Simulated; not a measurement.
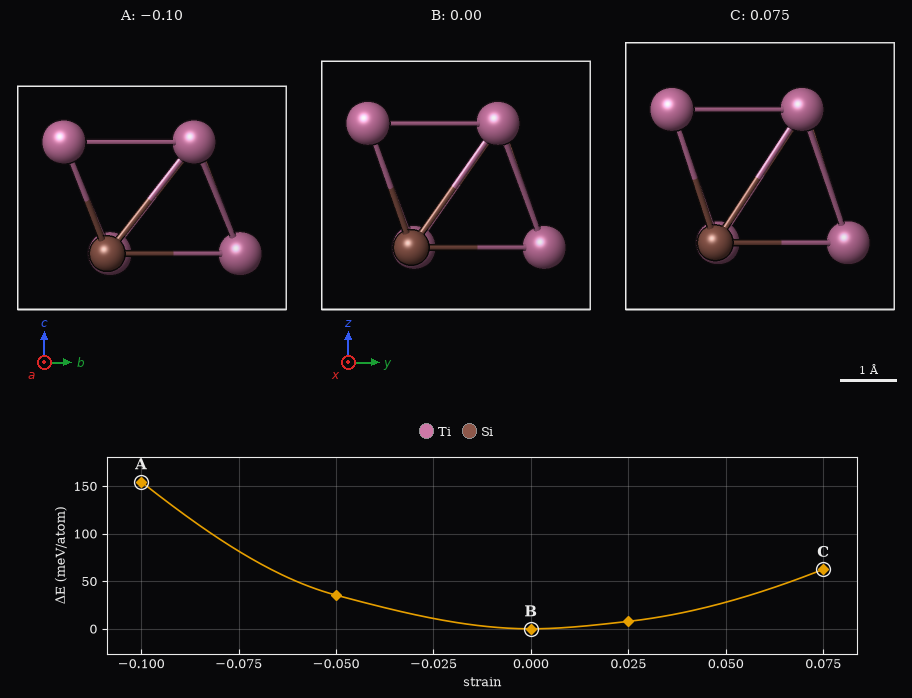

Energy scan for a crystal of Ti3Si (P6_3/mmc), in which the cell is strained along z alone, with the atoms kept at their fractional coordinates. x, y and z are the Cartesian axes of the input. The lettered frames are marked on the plot. Style: ball-and-stick. Shown: the cell of the calculation, along the a axis.

All numbers below come from DFT r2SCAN, scalar-relativistic, plane waves, PAW. Settings: plane-wave cutoff 500 eV; k-point mesh 12 × 12 × 10; occupations gaussian; smearing width 0.15 eV; no spin polarisation. Energies (free energies at the smearing named) are counted from the relaxed crystal.

> Read off the main features of the energy profile.

Of the computed points the lowest is at the strain 0.00, 0.0 meV/atom. At the ends of the scan the energy is 154.6 meV/atom (−0.10) and 62.5 meV/atom (0.075). The distortion keeps the space group P6_3/mmc. At the strain −0.10 the cell of the drawing goes c 4.504 → 4.054 Å.

The computed points:

```csv
strain,ΔE (meV/atom)
−0.100,154.6
−0.050,35.4
0.000,0.0
0.025,7.8
0.075,62.5
```

Cost: 5 of the runs behind this (r2SCAN single point; inputs of 8 atoms) needed 34 to 42 s of wall time each (median 36 s), on 2 threads of Arm Neoverse V2. Launch command: `dft run input.yaml --threads 2 --pin off --max-ram 5120MiB --backend cpu --events-out ev --progress --plain --runs-dir out`. The hosts were shared with other jobs. The program was a development build.
